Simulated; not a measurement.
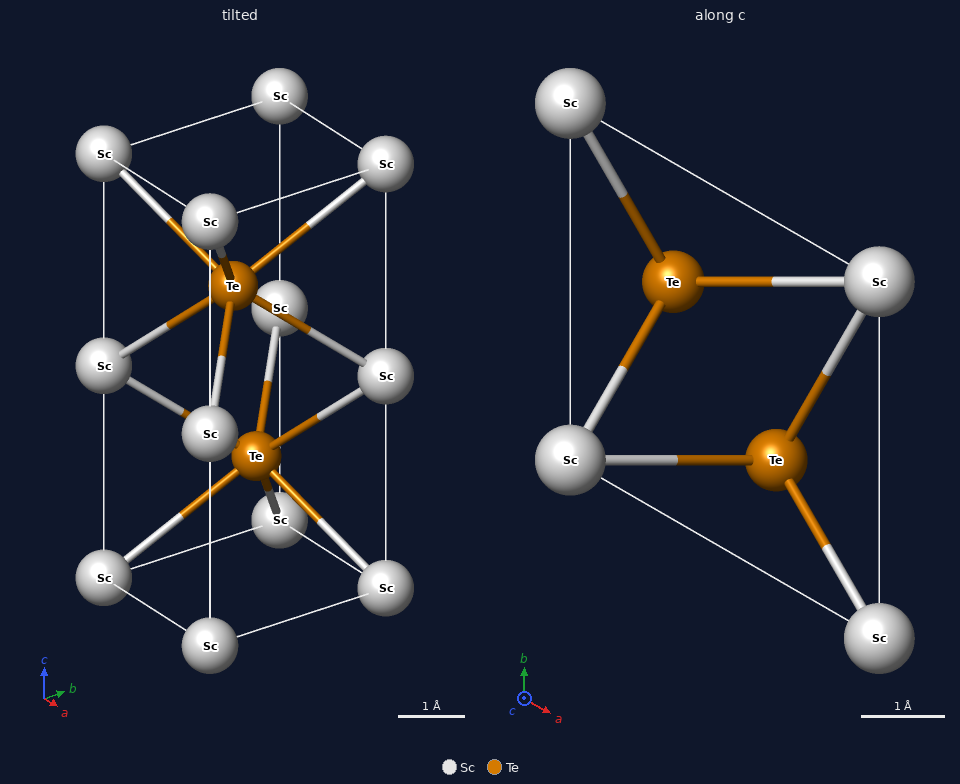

The image is a ball-and-stick drawing of a crystal, viewed slightly off an axis and along the c axis. The outline marks the conventional unit cell.

A stick is drawn for Sc–Te up to 3.80 Å (cut-off distances).

Determine the stoichiometry.

ScTe. The cell holds 2 Sc, 2 Te, counting shared atoms by their share.

What kind of lattice is this?

Primitive hexagonal.

What structure family is shown?

Nickel arsenide (NiAs) type.

The structure was taken from a structure as deposited in the Crystallography Open Database. The cell was then strained or its atoms displaced on purpose. It went into a calculation with the program.

At this level of theory the cell isn't at rest (stretched, at -5 GPa), so its distances can differ from those at equilibrium, the more so the softer the solid.

Timing: the PBEsol single point behind this (4 atoms in its input) took 18 s on one thread (processor not recorded). The program was a development build.
